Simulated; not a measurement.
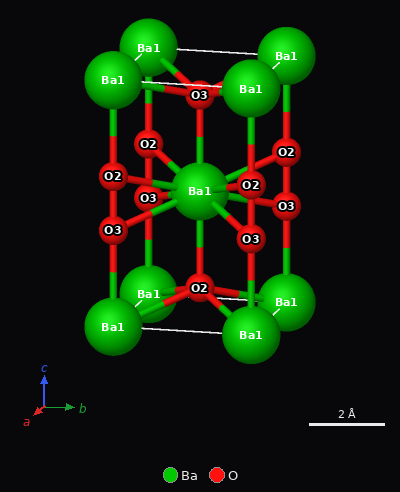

**Figure 1.** The structure of the first run (ball-and-stick view of the cell 2 times as large as that of the calculation, set on its symmetry axes, seen slightly off an axis; atoms are numbered from 1 in the order of the input). An atom can appear more than once, as a periodic image.

**BaO₂: one change and its effect**

System: BaO₂ (I4/mmm, 3 atoms in the cell).
Method of the first run: Kohn-Sham DFT of a periodic cell, BLYP, built-in PAW, no spin polarisation.

The structure derives from an entry of the Crystallography Open Database. Text and figures count atoms from 1; the logs count them from 0 in places.

The input, the first run:
```yaml
crystal:
  lattice:
    - [-1.9008, 1.9008, 3.3893]
    - [1.9008, -1.9008, 3.3893]
    - [1.9008, 1.9008, -3.3893]
  atoms:
    - { symbol: Ba, position: [0.0, 0.0, 0.0] }
    - { symbol: O, position: [0.6093, 0.6093, 0.0] }
    - { symbol: O, position: [0.3907, 0.3907, 0.0] }
hamiltonian:
  xc: blyp
  pseudopotentials: { kind: paw }
kpoints:
  mp_grid: { grid: [10, 10, 10] }
scf:
  occupations: { method: fermi_dirac, width: 0.05 }
output:
  forces: true
  stress: true
  eigenvalues: true
relax:
  f_tol: 0.01
  max_steps: 40
  cell: { stress_tol: 0.05 }
```

Command:
```bash
dft run input.yaml --threads 2 --pin off --max-ram 5632MiB --backend cpu --events-out ev --progress --plain --runs-dir out
```

Hardware: 2 threads of Arm Neoverse V2, 24 GiB of memory available, shared host.

Output, shortened to warnings, some set-up lines, iterations and results (the first run):
```
Basis set: ecut = 420 eV, 959 PW (Γ), exchange–correlation on 60×60×60 points (8 copies of the dense FFT grid, shifted against one another)
Symmetry: 16 space group operations
k-points: 102 of 1000
Initial density: superposition of atomic densities (neutral atoms: chi_scale 0, normalization atom), corrected by the library's trained network
[...]
SCF iter   1: F=—  HF=-7107.860693 eV  |F-HF|=—  |Δ(HF+E_count)|=         —  Δρ=1.44e-2  dr2=7.04e-2  ethr=1.77e-3  ⟨swp⟩=7.7  Hψ=11132  notcnv=0
SCF iter   2: F=—  HF=-7107.843064 eV  |F-HF|=—  |Δ(HF+E_count)|=   1.76e-2  Δρ=1.70e-3  dr2=1.21e-3  ethr=3.20e-4  ⟨swp⟩=2.6  Hψ=3342  notcnv=0
SCF iter   3: F=—  HF=-7107.843006 eV  |F-HF|=—  |Δ(HF+E_count)|=   5.79e-5  Δρ=7.51e-4  dr2=1.19e-4  ethr=5.48e-6  ⟨swp⟩=2.7  Hψ=2706  notcnv=0
SCF iter   4: F=—  HF=-7107.843090 eV  |F-HF|=—  |Δ(HF+E_count)|=   8.34e-5  Δρ=1.66e-4  dr2=5.01e-6  ethr=5.43e-7  ⟨swp⟩=2.8  Hψ=2702  notcnv=0
SCF iter   5: F=—  HF=-7107.843161 eV  |F-HF|=—  |Δ(HF+E_count)|=   7.10e-5  Δρ=2.31e-5  dr2=1.01e-7  ethr=2.28e-8  ⟨swp⟩=2.1  Hψ=2371  notcnv=0
[... 57 lines ...]
SCF iter   4: F=—  HF=-7107.932159 eV  |F-HF|=—  |Δ(HF+E_count)|=   6.14e-6  Δρ=1.99e-6  dr2=6.82e-10  ethr=2.62e-10  ⟨swp⟩=2.0  Hψ=2444  notcnv=0
SCF iter   5: F=—  HF=-7107.932159 eV  |F-HF|=—  |Δ(HF+E_count)|=   3.20e-8  Δρ=6.23e-7  dr2=8.03e-11  ethr=3.10e-12  ⟨swp⟩=2.0  Hψ=2542  notcnv=0
SCF iter   6: F=-7107.932159 eV  HF=-7107.932159 eV  |F-HF|=2.00e-11  |Δ(HF+E_count)|=   1.20e-9  Δρ=1.10e-7  dr2=2.20e-12  ethr=1.00e-12  ⟨swp⟩=5.9  Hψ=7044  notcnv=0
SCF 9 converged in 6 iterations: F = -7107.932159 eV  dr2 = 2.20e-12
relax step   9: F+E_penalty+E_count = -7107.93215918 eV  Δ(F+E_penalty+E_count) = -1.688e-3 eV  max|allowed force component| = 5.306e-4 eV/Å  Δτ_max = 0.0000 Å  P = +0.026 …
basis re-selected at this cell: Δ(F+E_penalty+E_count) = -1.688e-3 eV, ΔP = +0.022 GPa vs the last step (what re-selecting the basis moved, of the pressure what is left beyond the Pulay correction that the steps carried, after the strain that the cell walked since its last selection, with what the …
SCF converged after 6 iterations
Free energy (F): -7107.932159 eV
Harris-Foulkes:  -7107.932159 eV  (|F-HF|=2.00e-11)
Internal energy: -7107.932159 eV  (E = F + TS)
E sigma→0 (E₀):  -7107.932159 eV
Fermi energy:    9.385564 eV
--- Per-component energies (eV) ---
  E_band       = -39.798627
  E_kinetic    = 516.230405
  E_local      = -1012.887610  (includes V_loc(G=0)·N_el)
  E_nonlocal   = 155.277495
  E_hartree    = 363.932753
  E_xc         = -312.387492
  E_vxc        = -319.091713  (∫ρ·V_xc dr)
  E_paw        = -5567.786209  (= ΣΔE_a)
  E_vpaw       = -107.197597  (= ΣTr[D̂ρ^β])
  E_aug_tail   = 0.004862  (compensation charges beyond the density's cutoff)
  E_ewald      = -1250.402287
  E_core_change = 0.085923  (= ΣΔE_core)
  E_smearing   = -0.000000  (= −TS)
  E_closure    = 0.000000  (closes the sum)
  Σ components = -7107.932159   (vs F -7107.932159, Δ=0.00e0)
--- Forces (eV/Å), atoms counted from 1 ---
  atom   1  Ba     0.00000000    -0.00000000     0.00000000
  atom   2  O     -0.00000000    -0.00000000     0.00053058
  atom   3  O      0.00000000    -0.00000000    -0.00053058
  max |Σ_I F_I| component: 1.73e-18 eV/Å
--- Stress (GPa, compression-positive) ---
        0.029403      -0.000000      -0.000000
       -0.000000       0.029403       0.000000
       -0.000000       0.000000       0.019032
  P = ⅓ Tr σ = 0.0259 GPa (0.259 kbar)
--- Relaxed structure (7 steps of the walk, 7 accepted, 2 SCFs on fresh bases) ---
  F+E_penalty+E_count = -7107.93215918 eV   max|allowed force component| = 5.306e-4 eV/Å   (the final SCF, on the basis selected at the relaxed cell)
  cell:  # Å, volume = 53.3690 Å³
    - [-1.9461045519327904, 1.9461045519327904, 3.522873460598367]
    - [1.9461045519327904, -1.9461045519327904, 3.522873460598367]
    - [1.9461045519327904, 1.9461045519327904, -3.522873460598367]
  atoms:
    - { symbol: Ba, position: [5.064920307345813e-19, 5.064920307345814e-19, 1.500041612665478e-34] }
    - { symbol: O, position: [0.6077808742102822, 0.6077808742102822, -1.2539589641577727e-34] }
[...]
```

For the second run the input was changed thus:
```diff
+  dispersion: d3bj
```

Predict how the results change.

The total energies belong to different models, so their difference says nothing on which is more stable or more accurate. The volume per atom goes from 17.79 to 16.81 Å³. The SCF takes 52 iterations over all geometry steps against 49.

Output, shortened to warnings, some set-up lines, iterations and results (the second run):
```
Basis set: ecut = 420 eV, 959 PW (Γ), exchange–correlation on 60×60×60 points (8 copies of the dense FFT grid, shifted against one another)
Symmetry: 16 space group operations
k-points: 102 of 1000
Initial density: superposition of atomic densities (neutral atoms: chi_scale 0, normalization atom), corrected by the library's trained network
[...]
SCF iter   1: F=—  HF=-7109.171473 eV  |F-HF|=—  |Δ(HF+E_count)|=         —  Δρ=1.44e-2  dr2=7.04e-2  ethr=1.77e-3  ⟨swp⟩=7.7  Hψ=11132  notcnv=0
SCF iter   2: F=—  HF=-7109.153845 eV  |F-HF|=—  |Δ(HF+E_count)|=   1.76e-2  Δρ=1.70e-3  dr2=1.21e-3  ethr=3.20e-4  ⟨swp⟩=2.6  Hψ=3342  notcnv=0
SCF iter   3: F=—  HF=-7109.153787 eV  |F-HF|=—  |Δ(HF+E_count)|=   5.79e-5  Δρ=7.51e-4  dr2=1.19e-4  ethr=5.48e-6  ⟨swp⟩=2.7  Hψ=2706  notcnv=0
SCF iter   4: F=—  HF=-7109.153870 eV  |F-HF|=—  |Δ(HF+E_count)|=   8.34e-5  Δρ=1.66e-4  dr2=5.01e-6  ethr=5.43e-7  ⟨swp⟩=2.8  Hψ=2702  notcnv=0
SCF iter   5: F=—  HF=-7109.153941 eV  |F-HF|=—  |Δ(HF+E_count)|=   7.10e-5  Δρ=2.31e-5  dr2=1.01e-7  ethr=2.28e-8  ⟨swp⟩=2.1  Hψ=2371  notcnv=0
[... 58 lines ...]
SCF iter   7: F=-7109.170438 eV  HF=-7109.170438 eV  |F-HF|=3.64e-12  |Δ(HF+E_count)|=  9.09e-13  Δρ=4.61e-9  dr2=3.08e-15  ethr=1.00e-12  ⟨swp⟩=1.0  Hψ=1530  notcnv=0
SCF iter   8: F=-7109.170438 eV  HF=-7109.170438 eV  |F-HF|=6.37e-12  |Δ(HF+E_count)|=  6.37e-12  Δρ=5.58e-10  dr2=5.35e-17  ethr=1.00e-12  ⟨swp⟩=1.0  Hψ=1530  notcnv=0
SCF iter   9: F=-7109.170438 eV  HF=-7109.170438 eV  |F-HF|=2.73e-12  |Δ(HF+E_count)|=  2.73e-12  Δρ=1.09e-10  dr2=5.08e-18  ethr=1.00e-12  ⟨swp⟩=2.1  Hψ=4566  notcnv=0
SCF 8 converged in 9 iterations: F = -7109.170438 eV  dr2 = 5.08e-18
relax step   8: F+E_penalty+E_count = -7109.17043779 eV  Δ(F+E_penalty+E_count) = -4.561e-4 eV  max|allowed force component| = 2.872e-4 eV/Å  Δτ_max = 0.0000 Å  P = +0.021 …
basis re-selected at this cell: Δ(F+E_penalty+E_count) = -4.561e-4 eV, ΔP = +0.008 GPa vs the last step (what re-selecting the basis moved, of the pressure what is left beyond the Pulay correction that the steps carried, after the strain that the cell walked since its last selection, with what the …
SCF converged after 9 iterations
Free energy (F): -7109.170438 eV
Harris-Foulkes:  -7109.170438 eV  (|F-HF|=2.73e-12)
Internal energy: -7109.170438 eV  (E = F + TS)
E sigma→0 (E₀):  -7109.170438 eV
Fermi energy:    9.989903 eV
--- Per-component energies (eV) ---
  E_band       = -25.859650
  E_kinetic    = 518.417774
  E_local      = -973.190477  (includes V_loc(G=0)·N_el)
  E_nonlocal   = 155.532526
  E_hartree    = 350.405453
  E_xc         = -313.017873
  E_vxc        = -319.961243  (∫ρ·V_xc dr)
  E_paw        = -5568.042077  (= ΣΔE_a)
  E_vpaw       = -107.474033  (= ΣTr[D̂ρ^β])
  E_aug_tail   = 0.004897  (compensation charges beyond the density's cutoff)
  E_ewald      = -1278.093327
  E_disp       = -1.273256  (pairwise vdW)
  E_core_change = 0.085923  (= ΣΔE_core)
  E_smearing   = -0.000000  (= −TS)
  E_closure    = 0.000000  (closes the sum)
  Σ components = -7109.170438   (vs F -7109.170438, Δ=0.00e0)
--- Forces (eV/Å), atoms counted from 1 ---
  atom   1  Ba     0.00000000    -0.00000000     0.00000000
  atom   2  O     -0.00000000     0.00000000    -0.00028721
  atom   3  O     -0.00000000     0.00000000     0.00028721
  max |Σ_I F_I| component: 6.07e-18 eV/Å
--- Stress (GPa, compression-positive) ---
        0.029592       0.000000      -0.000000
        0.000000       0.029592      -0.000000
        0.000000       0.000000       0.003355
  P = ⅓ Tr σ = 0.0208 GPa (0.208 kbar)
--- Relaxed structure (6 steps of the walk, 5 accepted, 2 SCFs on fresh bases) ---
  F+E_penalty+E_count = -7109.17043779 eV   max|allowed force component| = 2.872e-4 eV/Å   (the final SCF, on the basis selected at the relaxed cell)
  cell:  # Å, volume = 50.4426 Å³
    - [-1.915156566157733, 1.915156566157733, 3.4381830751021814]
    - [1.915156566157733, -1.915156566157733, 3.4381830751021814]
    - [1.915156566157733, 1.915156566157733, -3.4381830751021814]
  atoms:
    - { symbol: Ba, position: [2.6657475301820193e-21, 2.665747530181988e-21, -3.100349859071128e-35] }
[...]
```

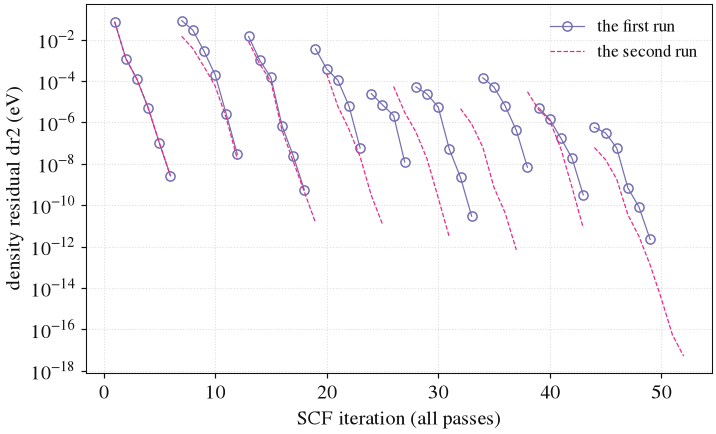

**Figure 2.** Convergence of the two runs: density residual dr2 against the SCF iteration. A break in a curve parts two SCF passes. The first run takes 49 iterations in all, and the second run takes 52.

The two runs side by side:

| quantity | the first run | the second run |
| --- | --- | --- |
| outcome | converged | converged |
| free energy per atom (eV) | −2369.3107 | −2369.7235 |
| gap on the mesh (eV) | 2.57 | 2.57 |
| pressure (GPa) | 0.03 | 0.02 |
| volume per atom (Å³) | 17.79 | 16.81 |
| largest force (eV/Å) | 0.001 | 0.000 |
| SCF iterations | 49 | 52 |
| irreducible k-points | 102 | 102 |
| wall time (shared host) | 19 s | 17 s |

For both runs: Points of doubt noted for this run: forces on files of another functional.
